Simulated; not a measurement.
Consider NaH.

Space group Fm-3m.

```xyz
8
Lattice="4.8800 0.0000 0.0000 0.0000 4.8800 0.0000 0.0000 0.0000 4.8800" Properties=species:S:1:pos:R:3 pbc="T T T"
Na    0.0000    0.0000    0.0000
Na    2.4400    2.4400    0.0000
Na    2.4400    0.0000    2.4400
Na    0.0000    2.4400    2.4400
H     2.4400    0.0000    0.0000
H     0.0000    2.4400    0.0000
H     0.0000    0.0000    2.4400
H     2.4400    2.4400    2.4400
```

All numbers below come from DFT PBE, scalar-relativistic, plane waves, PAW.

**Which states lie at the band edges, or at the Fermi level if it is a metal?**

It is gapped, with a Kohn–Sham gap of 3.7 eV on the k-point mesh. The top of the valence band: H 1s (95 %) by Löwdin projection on a minimal orbital set; in space H about 90 % and Na about 10 %. The bottom of the conduction band: Na 3s (over 95 %) by Löwdin projection on a minimal orbital set; in space H about 70 % and Na about 30 %. The two measures disagree here: the projection uses a minimal set of atomic orbitals, while the spatial cells share out diffuse density by volume.

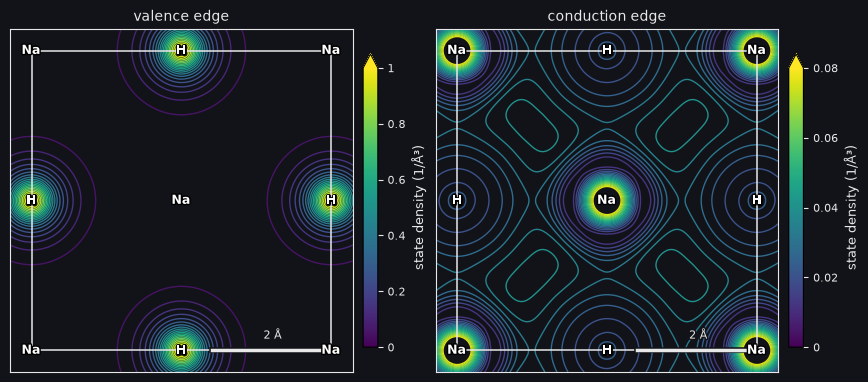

Computed densities of these states (windows −0.6 to 0.0 eV and +3.7 to +4.3 eV about the valence-band maximum) on the (100) plane of the conventional cell.

In a PAW calculation such maps are meaningful between the atoms, not at the nuclei.

Run time: 1.3 s on 1 thread of Intel(R) Xeon(R) 6975P-C (Granite Rapids), on a shared host, peak memory 0.3 GiB.
